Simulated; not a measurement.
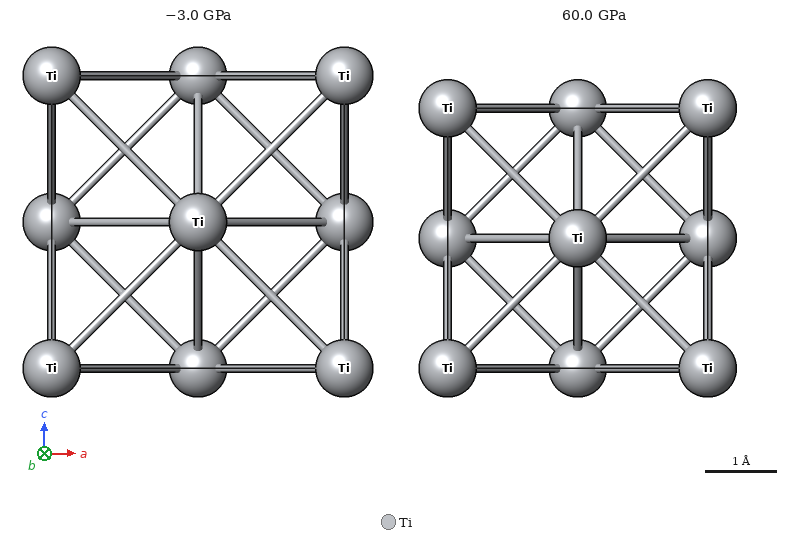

A crystal of Ti (set up in Fm-3m), relaxed (cell and atoms) at several target pressures. The picture shows the first and the last member. The picture is a ball-and-stick view of the conventional cell (4 times the calculation's cell), seen along the b axis. Lengths and directions refer to the drawn axes.

Computed with an electronic-structure code: DFT r2SCAN, scalar-relativistic, plane waves, PAW. Settings: plane-wave cutoff 500 eV; k-point mesh 18 × 18 × 18 at −3.0 to 30.0, 20 × 20 × 20 at 60.0 GPa; occupations gaussian; smearing width 0.1 eV; no spin polarisation; cell and atoms relaxed; force threshold 0.008 eV/Å.

| pressure (GPa) | volume (Å³/atom) | a (Å) |
| --- | --- | --- |
| −3.0 | 17.862 | 4.150 |
| 0.0 | 17.360 | 4.110 |
| 3.0 | ? | ? |
| 8.0 | 16.276 | 4.023 |
| 15.0 | 15.513 | 3.959 |
| 30.0 | 14.242 | 3.848 |
| 60.0 | 12.538 | 3.688 |

### One row is withheld. What does the calculation give there?

Murnaghan's form V = V₀(1 + B′P/B₀)^(−1/B′), with V₀ = 17.360 Å³ from the row at zero pressure, fits the other rows with B₀ = 113 GPa and B′ = 2.80 (largest miss 0.016 Å³). At 3.0 GPa it gives 17.360 × (1 + 2.80 × 3.0/113)^(−1/2.80) = 16.921 Å³ per atom. The calculation gives 16.921 Å³/atom (a = 4.075 Å). The estimate is right to the digits shown. From the first member to the last: Ti–Ti 2.934 → 2.608 Å.

The whole series:

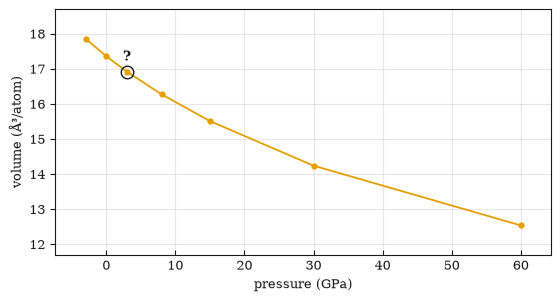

Timing: 7 of the runs behind this took 5.8 to 28 s of wall time each (median 9.3 s), on one thread of Intel Xeon 6975P-C (Granite Rapids) or Intel Xeon Platinum 8259CL (Skylake/Cascade Lake). For example: r2SCAN cell relaxation, 28 s. Launch command: `dft run input.yaml --threads 1 --pin off --max-ram 2560MiB --backend cpu --events-out ev --progress --plain --runs-dir out`. The hosts were shared with other jobs. The program was a development build.
